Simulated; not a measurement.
# PbBrCl (Pnma): the equilibrium volume, part 3 of 3

Aim: the volume at which the pressure of PbBrCl (Pnma) vanishes.

DFT PBE, scalar-relativistic, plane waves, PAW. The steps go on from the part before.

**4. Full relaxation**

input.yaml

```yaml
crystal:
  lattice:
    - [7.9397669583, 0.0, 0.0]
    - [0.0, 4.6488286929, 0.0]
    - [0.0, 0.0, 9.5020021101]
  atoms:
    - { symbol: Br, position: [0.4796973286, 0.25, 0.1637258025] }
    - { symbol: Br, position: [0.5203026714, 0.75, 0.8362741975] }
    - { symbol: Br, position: [0.0203026714, 0.75, 0.6637258025] }
    - { symbol: Br, position: [0.9796973286, 0.25, 0.3362741975] }
    - { symbol: Cl, position: [0.8590557707, 0.25, 0.9270627037] }
    - { symbol: Cl, position: [0.1409442293, 0.75, 0.0729372963] }
    - { symbol: Cl, position: [0.6409442293, 0.75, 0.4270627037] }
    - { symbol: Cl, position: [0.3590557707, 0.25, 0.5729372963] }
    - { symbol: Pb, position: [0.754137529, 0.25, 0.5878638742] }
    - { symbol: Pb, position: [0.245862471, 0.75, 0.4121361258] }
    - { symbol: Pb, position: [0.745862471, 0.75, 0.0878638742] }
    - { symbol: Pb, position: [0.254137529, 0.25, 0.9121361258] }
basis:
  ecutwfc: 420
kpoints:
  mp_grid: { grid: [4, 6, 4] }
hamiltonian:
  xc: pbe
scf:
  occupations: { method: gaussian, width: 0.02 }
output:
  forces: true
  stress: true
  eigenvalues: true
relax:
  adjacent_minimum: "off"
  f_tol: 0.01
  max_steps: 50
  cell: { stress_tol: 0.1 }
```

Launch:

```
> dft run input.yaml --threads 8 --pin off --max-ram 14336MiB --backend cpu --events-out ev --progress --plain --runs-dir out
```

The program printed:

```text
Warning: RAYON_NUM_THREADS=8 ignored (pool sized by the plan → 8); use --threads N
Engine: dft, aarch64-unknown-linux-gnu
Pseudopotentials: kind: paw
Pseudopotential: Br, paw, valence charge 7, recommended cutoff 420 eV (normal), Br.paw
Pseudopotential: Cl, paw, valence charge 7, recommended cutoff 420 eV (normal), Cl.paw
Pseudopotential: Pb, paw, valence charge 14, recommended cutoff 420 eV (normal), Pb.paw
Functional definition: PBE
  parameter kappa = 0.804
  parameter beta = 0.06672455060314922
  exchange = pbe_x(kappa = kappa, mu = beta*pi^2/3)
  correlation = pbe_c(beta = beta)
Crystal: 12 atoms, lattice volume = 350.725 Å³
Basis set: ecut = 420 eV, 6867 PW (Γ), exchange–correlation on 108×64×128 points (8 copies of the dense FFT grid, shifted against one another)
Bands: 68, of which v1, the nominal top of the filled ones, is band 56 counted from 1 (55 counted from 0)
Symmetry: 8 space group operations
Space group: Pnma (ITA 62), of the structure as read, at distance tolerance 7.1e-5 Å
k-points: 36 of 96
Non-local potential: Br, projectors of the file, l = 0: 2, l = 1: 2, l = 2: 2
Non-local potential: Cl, projectors of the file, l = 0: 2, l = 1: 2, l = 2: 2
Non-local potential: Pb, projectors of the file, l = 0: 2, l = 1: 2, l = 2: 2, l = 3: 2
PAW form: soft (Blöchl's): semilocal exchange-correlation on the pseudo side does not see the compensation charge
PAW one-centre angular grid: Br, 110 points (default); XC on 64 Gauss nodes
PAW one-centre angular grid: Cl, 110 points (default); XC on 64 Gauss nodes
PAW one-centre angular grid: Pb, 590 points (default); XC on 64 Gauss nodes
Initial density: superposition of atomic densities (neutral atoms: chi_scale 0, normalization atom), corrected by the library's trained network
Initial wavefunctions: pseudopotential atomic-orbital guess
Functional: x = pbe(κ = 0.804, μ = 0.2195149727645171), c = pbe(β = 0.06672455060314922)
SCF iter   1: F=—  HF=-63088.810308 eV  |F-HF|=—  |Δ(HF+E_count)|=         —  Δρ=8.56e-4  dr2=2.37e-3  ethr=1.77e-3  ⟨swp⟩=9.0  Hψ=11231  notcnv=0  defer=3
preconditioner: auto → Resta (q_TF=auto, 2.256 Å⁻¹)  ε∞=3.6  [insulator: Δε(μ)=3.429 eV  Ē_g=13.078 eV  σ=0.020 eV  W_gap=1.00  n_scr=72 (ndim 8)  ℏωp=21.0 eV  f_vac=0.002  D(μ)=0.00/eV (n_scr^D=0)  ε∞_Penn≈3.6]
SCF iter   2: F=—  HF=-63088.808938 eV  |F-HF|=—  |Δ(HF+E_count)|=   1.37e-3  Δρ=4.62e-4  dr2=6.19e-4  ethr=2.12e-6  ⟨swp⟩=3.6  Hψ=6497  notcnv=0  defer=137
SCF iter   3: F=—  HF=-63088.809390 eV  |F-HF|=—  |Δ(HF+E_count)|=   4.52e-4  Δρ=1.97e-4  dr2=9.35e-5  ethr=5.52e-7  ⟨swp⟩=2.0  Hψ=3249  notcnv=0  defer=137
SCF iter   4: F=—  HF=-63088.809826 eV  |F-HF|=—  |Δ(HF+E_count)|=   4.35e-4  Δρ=4.47e-5  dr2=6.83e-6  ethr=8.34e-8  ⟨swp⟩=2.0  Hψ=3491  notcnv=0  defer=137
SCF iter   5: F=—  HF=-63088.809839 eV  |F-HF|=—  |Δ(HF+E_count)|=   1.35e-5  Δρ=1.11e-5  dr2=5.75e-7  ethr=6.10e-9  ⟨swp⟩=2.0  Hψ=3537  notcnv=0  defer=137
SCF iter   6: F=-63088.809840 eV  HF=-63088.809840 eV  |F-HF|=5.25e-9  |Δ(HF+E_count)|=   4.36e-7  Δρ=2.92e-6  dr2=4.97e-8  ethr=8.93e-11  ⟨swp⟩=9.8  Hψ=12475  notcnv=0
SCF 1 converged in 6 iterations: F = -63088.809840 eV  dr2 = 4.97e-8
relax step   1: F+E_penalty+E_count = -63088.80983969 eV  Δ(F+E_penalty+E_count) = +0.000e0 eV  max|allowed force component| = 5.991e-3 eV/Å  Δτ_max = 0.0000 Å  P = +0.100 GPa  Ω = 350.725 Å³  (6 SCF iters, dr2 threshold 1.00e-7 eV, accepted)
Crystal: 12 atoms, lattice volume = 351.972 Å³
Basis set: ecut = 420 eV, 6875 PW (Γ), exchange–correlation on 108×64×128 points (8 copies of the dense FFT grid, shifted against one another)
Initial density: handed on by an earlier stage of this run
Initial wavefunctions: those handed on with the density
iter 1 solved again at ethr=1.66e-7 eV; its pass at ethr=3.10e-3 eV (dr2=1.86e-4 eV) is discarded
SCF iter   1: F=—  HF=-63088.810335 eV  |F-HF|=—  |Δ(HF+E_count)|=         —  Δρ=1.80e-4  dr2=1.01e-4  ethr=1.66e-7  ⟨swp⟩=3.0  Hψ=12352  notcnv=0
preconditioner: auto → Resta (q_TF=auto, 2.254 Å⁻¹)  ε∞=3.6  [insulator: Δε(μ)=3.425 eV  Ē_g=13.067 eV  σ=0.020 eV  W_gap=1.00  n_scr=72 (ndim 8)  ℏωp=20.9 eV  f_vac=0.003  D(μ)=0.00/eV (n_scr^D=0)  ε∞_Penn≈3.6]
SCF iter   2: F=—  HF=-63088.810325 eV  |F-HF|=—  |Δ(HF+E_count)|=   1.09e-5  Δρ=9.31e-5  dr2=2.32e-5  ethr=9.02e-8  ⟨swp⟩=1.4  Hψ=3088  notcnv=0
SCF iter   3: F=—  HF=-63088.810568 eV  |F-HF|=—  |Δ(HF+E_count)|=   2.43e-4  Δρ=1.80e-5  dr2=1.36e-6  ethr=2.07e-8  ⟨swp⟩=2.9  Hψ=4601  notcnv=0
SCF iter   4: F=—  HF=-63088.810569 eV  |F-HF|=—  |Δ(HF+E_count)|=   5.99e-7  Δρ=4.46e-6  dr2=1.06e-7  ethr=1.22e-9  ⟨swp⟩=2.0  Hψ=3446  notcnv=0
SCF iter   5: F=-63088.810569 eV  HF=-63088.810569 eV  |F-HF|=1.05e-8  |Δ(HF+E_count)|=   7.40e-8  Δρ=1.39e-6  dr2=1.02e-8  ethr=5.58e-11  ⟨swp⟩=4.9  Hψ=7865  notcnv=0
SCF 2 converged in 5 iterations: F = -63088.810569 eV  dr2 = 1.02e-8
relax step   2: F+E_penalty+E_count = -63088.81056870 eV  Δ(F+E_penalty+E_count) = -7.290e-4 eV  max|allowed force component| = 1.463e-2 eV/Å  Δτ_max = 0.0043 Å  P = +0.005 GPa  Ω = 351.972 Å³  energy of the carried Pulay correction = -1.044e-4 eV  (5 SCF iters, dr2 threshold 6.25e-8 eV, accepted)
Crystal: 12 atoms, lattice volume = 353.328 Å³
Basis set: ecut = 420 eV, 6891 PW (Γ), exchange–correlation on 108×64×128 points (8 copies of the dense FFT grid, shifted against one another)
iter 1 solved again at ethr=4.59e-7 eV; its pass at ethr=3.10e-3 eV (dr2=5.14e-4 eV) is discarded
SCF iter   1: F=—  HF=-63088.811063 eV  |F-HF|=—  |Δ(HF+E_count)|=         —  Δρ=4.36e-4  dr2=4.16e-4  ethr=4.59e-7  ⟨swp⟩=3.0  Hψ=12643  notcnv=0
preconditioner: auto → Resta (q_TF=auto, 2.253 Å⁻¹)  ε∞=3.6  [insulator: Δε(μ)=3.412 eV  Ē_g=13.064 eV  σ=0.020 eV  W_gap=1.00  n_scr=72 (ndim 8)  ℏωp=20.9 eV  f_vac=0.003  D(μ)=0.00/eV (n_scr^D=0)  ε∞_Penn≈3.6]
SCF iter   2: F=—  HF=-63088.811047 eV  |F-HF|=—  |Δ(HF+E_count)|=   1.52e-5  Δρ=2.27e-4  dr2=9.64e-5  ethr=3.72e-7  ⟨swp⟩=1.9  Hψ=4127  notcnv=0
SCF iter   3: F=—  HF=-63088.810998 eV  |F-HF|=—  |Δ(HF+E_count)|=   4.93e-5  Δρ=3.71e-5  dr2=5.50e-6  ethr=8.61e-8  ⟨swp⟩=2.8  Hψ=4106  notcnv=0
SCF iter   4: F=—  HF=-63088.811304 eV  |F-HF|=—  |Δ(HF+E_count)|=   3.06e-4  Δρ=7.50e-6  dr2=3.11e-7  ethr=4.91e-9  ⟨swp⟩=2.0  Hψ=3434  notcnv=0
SCF iter   5: F=—  HF=-63088.811304 eV  |F-HF|=—  |Δ(HF+E_count)|=   2.79e-7  Δρ=2.32e-6  dr2=3.13e-8  ethr=2.78e-10  ⟨swp⟩=2.6  Hψ=4271  notcnv=0
SCF iter   6: F=-63088.811304 eV  HF=-63088.811304 eV  |F-HF|=1.97e-9  |Δ(HF+E_count)|=   1.89e-8  Δρ=7.21e-7  dr2=3.16e-9  ethr=1.19e-11  ⟨swp⟩=5.0  Hψ=8900  notcnv=0
SCF 3 converged in 6 iterations: F = -63088.811304 eV  dr2 = 3.16e-9
relax step   3: F+E_penalty+E_count = -63088.81130400 eV  Δ(F+E_penalty+E_count) = -7.353e-4 eV  max|allowed force component| = 1.237e-2 eV/Å  Δτ_max = 0.0133 Å  P = -0.029 GPa  Ω = 353.328 Å³  energy of the carried Pulay correction = -2.173e-4 eV  (6 SCF iters, dr2 threshold 1.34e-8 eV, accepted)
[... 11 lines left out ...]
relax step   4: F+E_penalty+E_count = -63088.81161802 eV  Δ(F+E_penalty+E_count) = -3.140e-4 eV  max|allowed force component| = 1.030e-2 eV/Å  Δτ_max = 0.0164 Å  P = -0.039 GPa  Ω = 354.607 Å³  energy of the carried Pulay correction = -3.233e-4 eV  (6 SCF iters, dr2 threshold 9.57e-9 eV, accepted)
[... 9 lines left out ...]
relax step   5: F+E_penalty+E_count = -63088.81175428 eV  Δ(F+E_penalty+E_count) = -1.363e-4 eV  max|allowed force component| = 3.266e-3 eV/Å  Δτ_max = 0.0056 Å  P = +0.012 GPa  Ω = 354.540 Å³  energy of the carried Pulay correction = -3.177e-4 eV  (5 SCF iters, dr2 threshold 6.63e-9 eV, accepted)
Basis set: ecut = 420 eV, 6921 PW (Γ), exchange–correlation on 108×64×144 points (8 copies of the dense FFT grid, shifted against one another)
Initial wavefunctions: pseudopotential atomic-orbital guess (no wavefunctions were taken with the density)
iter 1 solved again at ethr=2.79e-7 eV; its pass at ethr=3.10e-3 eV (dr2=3.13e-4 eV) is discarded
SCF iter   1: F=—  HF=-63088.811810 eV  |F-HF|=—  |Δ(HF+E_count)|=         —  Δρ=1.67e-5  dr2=1.15e-7  ethr=2.79e-7  ⟨swp⟩=3.1  Hψ=18617  notcnv=0
eigensolver tolerance schedule: the retry pair's looser diagonalisation over-reported the residual by 2728.77 of it (diagonalisation noise at 0.33 of the residual, at the tolerance the schedule requests for it); recorded, not acted on — ethr = c·dr2/N_el stays at c = 1.0e-1
preconditioner: auto → Resta (q_TF=auto, 2.252 Å⁻¹)  ε∞=3.6  [insulator: Δε(μ)=3.403 eV  Ē_g=13.067 eV  σ=0.020 eV  W_gap=1.00  n_scr=72 (ndim 8)  ℏωp=20.9 eV  f_vac=0.003  D(μ)=0.00/eV (n_scr^D=0)  ε∞_Penn≈3.6]
SCF iter   2: F=—  HF=-63088.812071 eV  |F-HF|=—  |Δ(HF+E_count)|=   2.61e-4  Δρ=8.93e-6  dr2=3.72e-8  ethr=1.02e-10  ⟨swp⟩=3.9  Hψ=5534  notcnv=0
SCF iter   3: F=—  HF=-63088.812074 eV  |F-HF|=—  |Δ(HF+E_count)|=   2.85e-6  Δρ=1.68e-6  dr2=1.17e-8  ethr=3.33e-11  ⟨swp⟩=2.0  Hψ=4464  notcnv=0
SCF iter   4: F=—  HF=-63088.812074 eV  |F-HF|=—  |Δ(HF+E_count)|=   9.47e-9  Δρ=5.82e-7  dr2=1.11e-9  ethr=1.04e-11  ⟨swp⟩=2.6  Hψ=4037  notcnv=0
SCF iter   5: F=-63088.812074 eV  HF=-63088.812074 eV  |F-HF|=2.91e-11  |Δ(HF+E_count)|=   1.35e-9  Δρ=1.84e-7  dr2=1.03e-10  ethr=1.00e-12  ⟨swp⟩=5.1  Hψ=8368  notcnv=0
SCF 6 converged in 5 iterations: F = -63088.812074 eV  dr2 = 1.03e-10
relax step   6: F+E_penalty+E_count = -63088.81207430 eV  Δ(F+E_penalty+E_count) = -3.200e-4 eV  max|allowed force component| = 3.264e-3 eV/Å  Δτ_max = 0.0000 Å  P = +0.012 GPa  Ω = 354.540 Å³  stress off target by 1.75e-2 GPa  SCF on the basis re-selected at this cell (its energy is not comparable with the rows above)  (5 SCF iters)
basis re-selected at this cell: Δ(F+E_penalty+E_count) = -3.200e-4 eV, ΔP = -0.000 GPa vs the last step (what re-selecting the basis moved, of the pressure what is left beyond the Pulay correction that the steps carried, after the strain that the cell walked since its last selection, with what the two solves' SCF thresholds leave and, on support functions, any second-order correction that the steps lacked; it is no measure of the basis error at this ecutwfc). The dense FFT grid was sized anew with the basis: this SCF ran on 54×32×72 points, the steps before it on 54×32×64, so part of this shift can come from that change (see relax.cell in the input reference). This SCF's stress stands 1.75e-2 GPa from its target on what of the cell is left free (relax.cell.stress_tol is 1.00e-1 GPa) and its largest allowed force component is 3.26e-3 eV/Å (relax.f_tol is 1.00e-2 eV/Å): within both
SCF converged after 5 iterations
Free energy (F): -63088.812074 eV
Harris-Foulkes:  -63088.812074 eV  (|F-HF|=2.91e-11)
Internal energy: -63088.812074 eV  (E = F + TS)
E sigma→0 (E₀):  -63088.812074 eV
Fermi energy:    5.750287 eV
--- Per-component energies (eV) ---
  E_band       = -484.377860
  E_kinetic    = 2316.289453
  E_local      = -6740.565102  (includes V_loc(G=0)·N_el)
  E_nonlocal   = 1795.068009
  E_hartree    = 2462.203136
  E_xc         = -2368.910546
  E_vxc        = -1429.883954  (∫ρ·V_xc dr)
  E_paw        = -53232.759533  (= ΣΔE_a)
  E_vpaw       = -1349.693653  (= ΣTr[D̂ρ^β])
  E_aug_tail   = 0.000553  (compensation charges beyond the density's cutoff)
  E_ewald      = -7320.138044
  E_smearing   = -0.000000  (= −TS)
  E_closure    = 0.000000  (closes the sum)
  Σ components = -63088.812074   (vs F -63088.812074, Δ=0.00e0)
--- Forces (eV/Å), atoms counted from 1 ---
  atom   1  Br     0.00189636     0.00000000     0.00326417
  atom   2  Br    -0.00189636     0.00000000    -0.00326417
  atom   3  Br    -0.00189636    -0.00000000     0.00326417
  atom   4  Br     0.00189636     0.00000000    -0.00326417
  atom   5  Cl    -0.00227331     0.00000000     0.00030809
  atom   6  Cl     0.00227331    -0.00000000    -0.00030809
  atom   7  Cl     0.00227331    -0.00000000     0.00030809
  atom   8  Cl    -0.00227331     0.00000000    -0.00030809
  atom   9  Pb    -0.00049198    -0.00000000     0.00019081
  atom  10  Pb     0.00049198     0.00000000    -0.00019081
  atom  11  Pb     0.00049198     0.00000000     0.00019081
  atom  12  Pb    -0.00049198    -0.00000000    -0.00019081
  max |Σ_I F_I| component: 7.05e-18 eV/Å
--- Stress (GPa, compression-positive) ---
        0.010827      -0.000000      -0.000000
       -0.000000       0.017517       0.000000
       -0.000000       0.000000       0.006754
  P = ⅓ Tr σ = 0.0117 GPa (0.117 kbar)
--- Band table (eV; the first three rows and the last of 36) ---
  k-point 0: bands = ["-11.4899", "-11.4847", "-11.4563", "-11.4557", "-11.4522", "-11.4414", "-11.4352", "-11.4331", "-11.4328", "-11.4326", "-11.4309", "-11.4305", "-11.4293", "-11.4283", "-11.4264", "-11.4238", "-11.4159", "-11.4137", "-11.4076", "-11.4075", "-9.6392", "-9.3699", "-9.0571", "-8.9728", "-8.9325", "-8.7597", "-8.6304", "-8.6178", "-2.7046", "-2.5463", "-2.2037", "-1.5622", "1.4754", "1.4787", "1.6355", "1.9445", "1.9753", "2.2242", "2.4125", "2.5646", "2.5702", "2.6364", "3.0465", "3.1117", "3.1694", "3.1906", "3.2827", "3.3260", "3.3790", "3.3912", "3.5489", "3.5642", "3.6794", "3.7725", "3.7877", "3.8153", "7.7804", "7.8930", "8.0815", "8.1530", "8.4136", "8.4246", "8.6611", "8.7036", "8.7041", "9.0801", "9.6465", "9.8148"]
  k-point 1: bands = ["-11.4890", "-11.4853", "-11.4564", "-11.4562", "-11.4503", "-11.4429", "-11.4348", "-11.4331", "-11.4328", "-11.4321", "-11.4312", "-11.4298", "-11.4297", "-11.4278", "-11.4269", "-11.4247", "-11.4155", "-11.4141", "-11.4076", "-11.4076", "-9.6085", "-9.4231", "-9.0421", "-8.9822", "-8.9006", "-8.7878", "-8.6197", "-8.6150", "-2.6989", "-2.5818", "-2.0967", "-1.6479", "1.4427", "1.5288", "1.5637", "1.8528", "2.0401", "2.3237", "2.3354", "2.5781", "2.6248", "2.6311", "2.9751", "3.0900", "3.0974", "3.2618", "3.2860", "3.3224", "3.4285", "3.4351", "3.5730", "3.6079", "3.6316", "3.7429", "3.8213", "3.8596", "7.7818", "7.8341", "8.1314", "8.2181", "8.3790", "8.4296", "8.4478", "8.4893", "9.0510", "9.2032", "9.4855", "9.7242"]
  k-point 2: bands = ["-11.4870", "-11.4870", "-11.4565", "-11.4565", "-11.4466", "-11.4466", "-11.4340", "-11.4340", "-11.4320", "-11.4320", "-11.4309", "-11.4309", "-11.4282", "-11.4282", "-11.4264", "-11.4264", "-11.4148", "-11.4148", "-11.4076", "-11.4076", "-9.5256", "-9.5256", "-9.0096", "-9.0096", "-8.8423", "-8.8423", "-8.6118", "-8.6118", "-2.6538", "-2.6538", "-1.8632", "-1.8632", "1.4563", "1.4563", "1.6735", "1.6735", "2.1748", "2.1748", "2.5526", "2.5526", "2.6080", "2.6080", "2.9519", "2.9519", "3.2033", "3.2033", "3.2985", "3.2985", "3.5263", "3.5263", "3.5756", "3.5756", "3.6531", "3.6531", "3.8906", "3.8906", "7.7574", "7.7574", "8.1847", "8.1847", "8.3378", "8.3378", "8.5338", "8.5338", "9.2323", "9.2323", "9.4423", "9.4423"]
  k-point 35: bands = ["-11.4983", "-11.4983", "-11.4983", "-11.4983", "-11.4515", "-11.4515", "-11.4515", "-11.4515", "-11.4262", "-11.4262", "-11.4262", "-11.4262", "-11.4195", "-11.4195", "-11.4195", "-11.4195", "-11.4115", "-11.4115", "-11.4115", "-11.4115", "-9.0719", "-9.0719", "-9.0719", "-9.0719", "-8.7452", "-8.7452", "-8.7452", "-8.7452", "-2.5950", "-2.5950", "-2.5950", "-2.5950", "1.4136", "1.4136", "1.4136", "1.4136", "2.0379", "2.0379", "2.0379", "2.0379", "2.3940", "2.3940", "2.3940", "2.3940", "3.3395", "3.3395", "3.3395", "3.3395", "3.5306", "3.5306", "3.5306", "3.5306", "3.8840", "3.8840", "3.8840", "3.8840", "8.1788", "8.1788", "8.1788", "8.1788", "9.1356", "9.1356", "9.1356", "9.1356", "9.5532", "9.5532", "9.5532", "9.5532"]
--- Relaxed structure (5 steps of the walk, 5 accepted, 1 SCFs on fresh bases) ---
  F+E_penalty+E_count = -63088.81207430 eV   max|allowed force component| = 3.264e-3 eV/Å   (the final SCF, on the basis selected at the relaxed cell)
  cell:  # Å, volume = 354.5398 Å³
    - [7.9416287061712, 0.0, 0.0]
    - [0.0, 4.645201327829946, 0.0]
    - [0.0, 0.0, 9.610607773588082]
  atoms:
    - { symbol: Br, position: [0.48078268745429953, 0.24999999999999997, 0.16270638777534746] }
    - { symbol: Br, position: [0.5192173125457004, 0.7499999999999999, 0.8372936122246527] }
    - { symbol: Br, position: [0.01921731254570048, 0.7499999999999999, 0.6627063877753476] }
    - { symbol: Br, position: [0.9807826874542996, 0.24999999999999997, 0.3372936122246526] }
    - { symbol: Cl, position: [0.8597655407978473, 0.24999999999999997, 0.9262431373783147] }
    - { symbol: Cl, position: [0.14023445920215297, 0.7499999999999999, 0.07375686262168567] }
    - { symbol: Cl, position: [0.6402344592021528, 0.7499999999999999, 0.42624313737831426] }
    - { symbol: Cl, position: [0.35976554079784706, 0.24999999999999997, 0.5737568626216859] }
    - { symbol: Pb, position: [0.754541654250041, 0.24999999999999997, 0.5841090686796628] }
    - { symbol: Pb, position: [0.2454583457499589, 0.7499999999999999, 0.4158909313203371] }
    - { symbol: Pb, position: [0.7454583457499591, 0.7499999999999999, 0.08410906867966292] }
    - { symbol: Pb, position: [0.254541654250041, 0.24999999999999997, 0.9158909313203372] }
```

Wall time 48 s (8 threads of Arm Neoverse V1, shared host); peak memory 1.7 GiB.

The steps of the relaxation:

```
step  energy from step 1 (meV/atom)  largest force component (eV/Å)  pressure (GPa)  volume (Å³/atom)
   1                            0.0                           0.006            0.10            29.227
   2                           -0.1                           0.015            0.00            29.331
   3                           -0.1                           0.012           -0.03            29.444
   4                           -0.1                           0.010           -0.04            29.551
   5                           -0.2                           0.003            0.01            29.545
   6                           -0.2                           0.003            0.01            29.545
```

Step 1 is the start. Step 6 repeats the geometry before it on a plane-wave basis chosen anew for the final cell, which leaves the energy as it was.

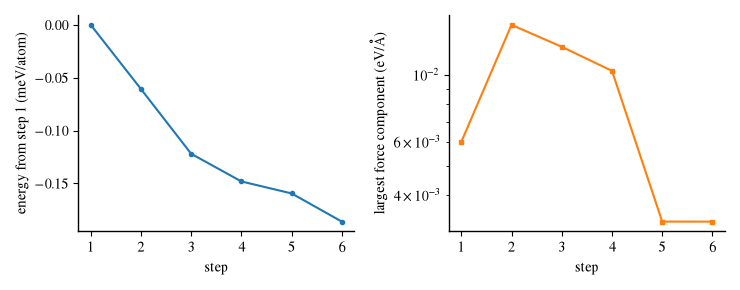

Energy (left) and largest force (right) by step.

Read off: volume 29.545 Å³/atom, pressure 0.01 GPa, gap on the mesh 3.40 eV.

**5. The volume search in one table**

```
step  level   mesh  relaxed  volume (Å³/atom)  pressure (GPa)
   2    PBE  4×4×2  nothing            21.365           20.35
   3    PBE  4×6×4      all            29.227            0.10
   4    PBE  4×6×4      all            29.545            0.01
```

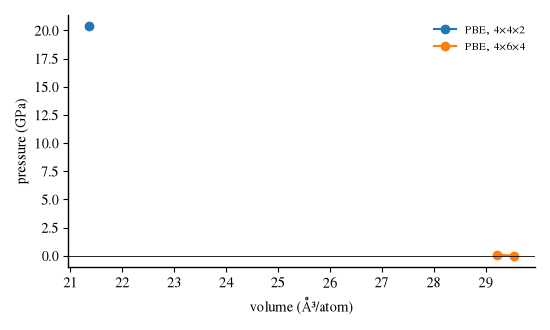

Pressure against volume, run by run.

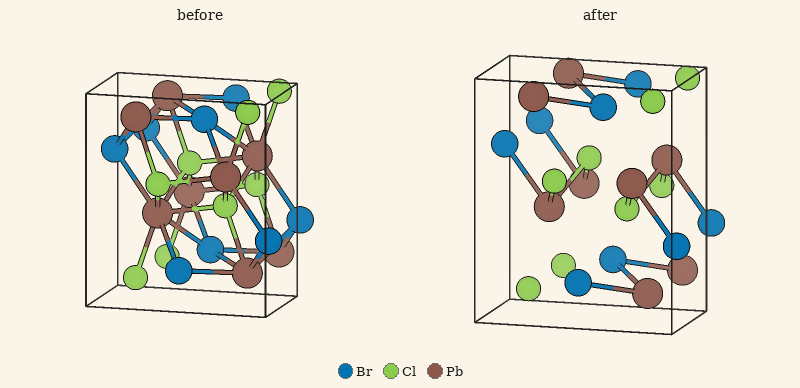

The structure before (left) and after (right), at one scale.

The cell before and after:

| cell as typed | before | after | change |
| --- | --- | --- | --- |
| a (Å) | 7.243 | 7.942 | +9.6 % |
| b (Å) | 4.219 | 4.645 | +10.1 % |
| c (Å) | 8.389 | 9.611 | +14.6 % |
| volume (Å³/atom) | 21.365 | 29.545 | +38.3 % |
| shortest distance (Å) | 2.722 | 2.919 | +7.3 % |
| space group | Pnma | Pnma | same |

**6. What came out**

What follows sums up all 3 parts. Changes of volume or cell count from the first structure of part 1.

| quantity | value |
| --- | --- |
| volume | 29.545 Å³/atom |
| pressure | 0.01 GPa |
| conventional cell | a = 7.942 Å, b = 4.645 Å, c = 9.611 Å, α = 90.00°, β = 90.00°, γ = 90.00° |
| gap on the mesh | 3.40 eV |

From the first run shown, the volume went from 21.36 to 29.54 Å³/atom (+38.3 %) in 3 runs, where the pressure is zero within 0.01 GPa. Spin–orbit coupling is left out, though the cell holds Pb; in elements this heavy it can shift levels and gaps by tenths of an eV. No dispersion term is included, so distances between weakly bound layers or units are the least certain numbers.

These are semilocal Kohn-Sham gaps, which aren't the measured quantity. Such gaps usually fall short of the measured ones; spin-orbit coupling, left out here, narrows gaps with Pb, so the two errors partly cancel.
